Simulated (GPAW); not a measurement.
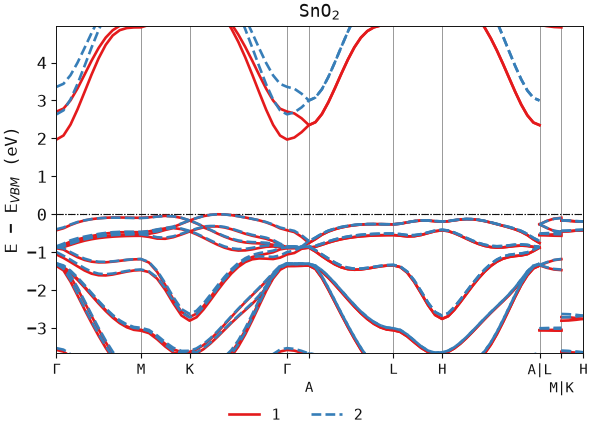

Band structures of SnO₂, space group P6_3/mmc, 6 atoms in the cell (a = 3.231 Å, c = 10.791 Å (hexagonal axes)), by two methods on the same cell. Each is counted from its own valence-band top.

Question: Which curve is which? The methods: r2SCAN, LDA.

Answer: 1 is LDA; 2 is r2SCAN. LDA gives a gap of 1.97 eV along the path and r2SCAN gives a gap of 2.63 eV along the path.

Settings. LDA: the program's PAW data sets (release 1.2.1) made for this functional, no spin polarisation, no spin-orbit coupling, 6×6×2 k mesh, 800 eV cutoff, Fermi-Dirac smearing of 0.05 eV (GPAW 26.7.0). r2SCAN: GPAW PAW data sets (gpaw-data 1.2.1), no spin polarisation, no spin-orbit coupling, 6×6×2 k mesh, 800 eV cutoff, Fermi-Dirac smearing of 0.05 eV (GPAW 26.7.0).

Bands are joined in order of energy. The cell is at −9 GPa in LDA and −7 GPa in r2SCAN. LDA, GGA and most meta-GGA functionals understate gaps. The usual form of SnO2 is rutile. r2SCAN: the PAW data sets were made with another functional.

Wall times with 6 atoms in the input: LDA band structure, 5.2 min; r2SCAN band structure, 16 min. They ran on one thread of Arm Neoverse V2. Each time covers all that its run computed. The hosts were shared with other jobs, which can slow a run.
